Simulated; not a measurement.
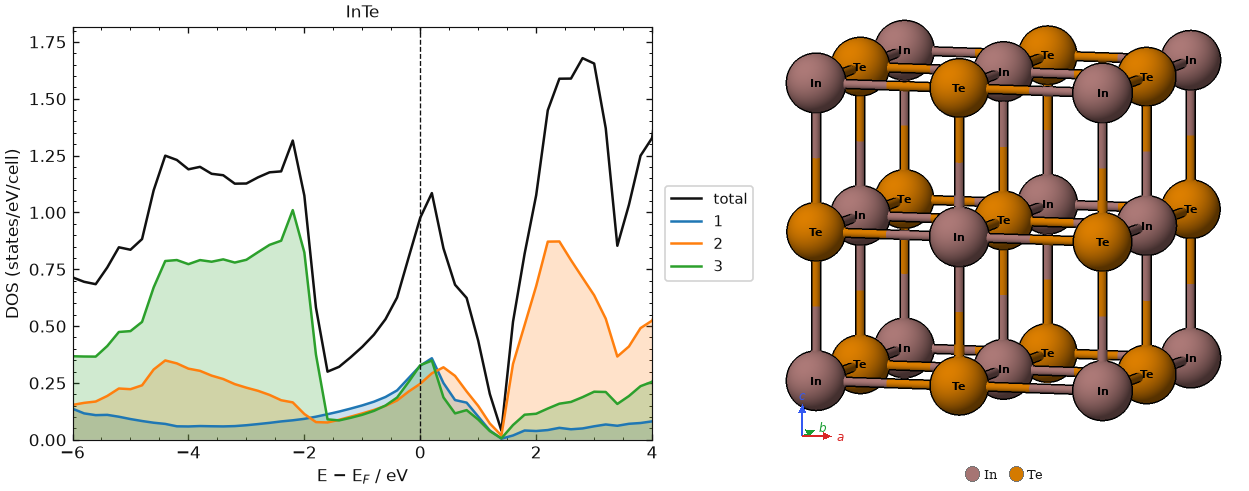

Density of states, beside the structure. Energies are counted from the Fermi level. The partial curves are projected on atomic shells.

Calculation on InTe, space group Fm-3m, 2 atoms in the cell.

Level of theory: DFT, PBEsol, all-electron LAPW, scalar-relativistic, no spin polarisation, 10×10×10 k mesh.

Q: The numbered curves are projections. Which is which? The candidates: In 5p, In 5s, Te 5p.

A: 1 is In 5s; 2 is In 5p; 3 is Te 5p.

Q: Metal or insulator, and how many states lie at the Fermi level?

A: It is a metal. The density of states at the Fermi level is about 0.95 per eV and cell (mean within 0.25 eV), or 0.48 per atom.

The cell is at 16 GPa in this functional.

Timing: the run behind this (2 atoms in its input) took 25 s of wall time on one thread of Arm Neoverse V2, with a peak memory of 0.39 GiB. The host was shared, so the time is rough. The program was a development build.
